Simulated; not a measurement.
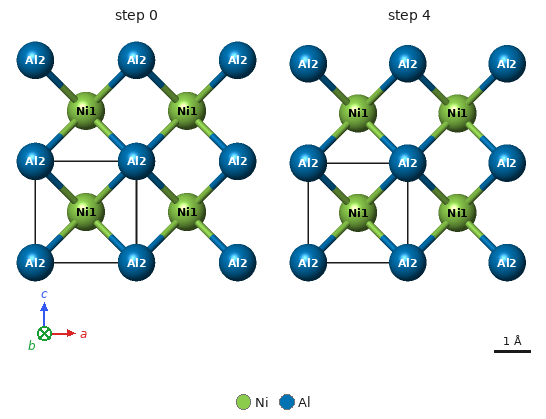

The structure of solid AlNi (set up in Pm-3m) before (left) and after (right) a relaxation, at one scale.

The picture is a ball-and-stick view of the cell of the calculation, repeated 2 × 1 × 2 with one cell outlined, seen along the b axis.

The run lets cell and atoms move.

Theory: Kohn-Sham DFT of a periodic cell, LDA, built-in PAW.

The input:
```yaml
crystal:
  lattice:
    - [2.881, 0.0, 0.0]
    - [0.0, 2.881, 0.0]
    - [0.0, 0.0, 2.881]
  atoms:
    - { symbol: Ni, position: [0.5, 0.5, 0.5], spin: 1.0 }
    - { symbol: Al, position: [0.0, 0.0, 0.0] }
hamiltonian:
  xc: lda
  pseudopotentials: { kind: paw }
magnetization:
  spin_polarized: true
kpoints:
  mp_grid: { grid: [9, 9, 9] }
scf:
  occupations: { method: fermi_dirac, width: 0.05 }
output:
  forces: true
  stress: true
  write_density: true
  write_potential: true
  elf: true
  volumetric_format: npy
relax:
  f_tol: 0.01
  max_steps: 40
  cell: { stress_tol: 0.05 }
```

Command:
```bash
dft run input.yaml --threads 2 --pin off --max-ram 5632MiB --backend cpu --events-out ev --progress --plain --runs-dir out
```

Describe what moved and what it gained.

Answer. The atoms keep their places relative to the cell (all moves are under 0.005 Å). The volume changes by −5.0 %, with a = b = c 2.881 → 2.832 Å (−1.7 %). Some distances before and after: Ni1–Al2 2.495 → 2.453 Å. The space group stays Pm-3m (No. 221). Over 3 accepted moves (4 points after the start) the energy falls by 33.7 meV per cell of the calculation. All forces vanish by symmetry, so only the cell relaxes. The pressure goes from −8.59 to −0.03 GPa. The SCF was repeated once at an unchanged geometry on a basis and grid sized afresh for the cell, which shifted the energy by 0.5 meV per cell of the calculation at most. The program noted that the starting moments weren't kept.

Run time: the LDA cell relaxation behind this (2 atoms in its input) needed 13 s of wall time on 2 threads of Intel Xeon at 2.5 GHz (Skylake/Cascade Lake), with a peak memory of 0.33 GiB. The host was shared, so the time is rough. The program was a development build.
